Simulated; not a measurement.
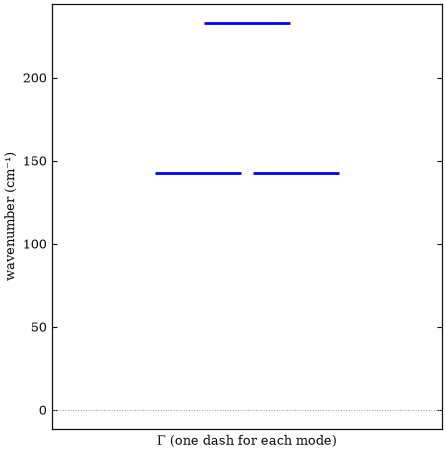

The picture above shows the zone-centre optical phonon frequencies (the three acoustic modes are left out).

Method: harmonic phonon frequencies at the zone centre with atoms at rest in the given cell, without the long-range term of polar modes, the three translations left out, imaginary frequencies are negative; plane waves with PAW datasets, Γ-centred k mesh. Level: PBE, no spin polarisation.

**For which of these solids was it computed?**
A. SnS₂, P6_3mc (No. 186), 28.2 Å³/atom
B. Rh, P6_3/mmc (No. 194), 14.2 Å³/atom
C. Au, P6_3/mmc (No. 194), 18.0 Å³/atom

B, Rh: modes from 142.3 to 232.9 cm⁻¹. The others give: SnS₂, modes from 4.1 to 342.7 cm⁻¹; Au, modes from 35.4 to 131.1 cm⁻¹.

For Au, limits of the calculation: metal sensitive to the k mesh.

For Rh, limits of the calculation: metal sensitive to the k mesh.

For SnS₂, limits of the calculation: weakly bound, no dispersion correction.

Run times: 3 timed runs behind this (PBE phonon) took 41 s to 2.5 min of wall time each, on 1 to 2 threads of various AMD EPYC and Intel Xeon processors. The hosts were shared, so the times are rough. The program was a development build.
